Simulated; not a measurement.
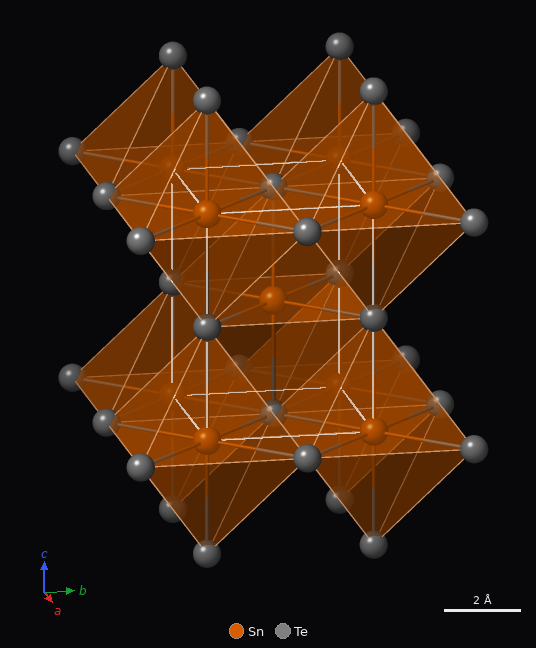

This polyhedral model is shown slightly off an axis. Thin lines show the conventional unit cell, with boundary atoms drawn in all their periodic places. A few atoms beyond the faces are included.

What can be read from this drawing?

- Its composition is SnTe.
- The space group is I4/mmm (No. 139); the lattice is body-centred tetragonal.
- It has 4 atoms to the cell (2 Sn, 2 Te).
- The polyhedra are SnTe6 octahedra; they share corners and edges.
- Sn bonds to six Te in an octahedral arrangement at about 3.1 to 3.2 Å. Each Te atom is coordinated by six Sn in an octahedral arrangement at about 3.1 to 3.2 Å.
- The bonds build a three-dimensional framework.

The starting point was a structure as deposited in the Crystallography Open Database. The cell was then strained or its atoms displaced on purpose. It went into a calculation with the program.

The run behind this (2 atoms in its input) took 15 s of wall time on one thread of Arm Neoverse V2, with a peak memory of 0.64 GiB. The host was shared, so the time is rough. The program was a development build.
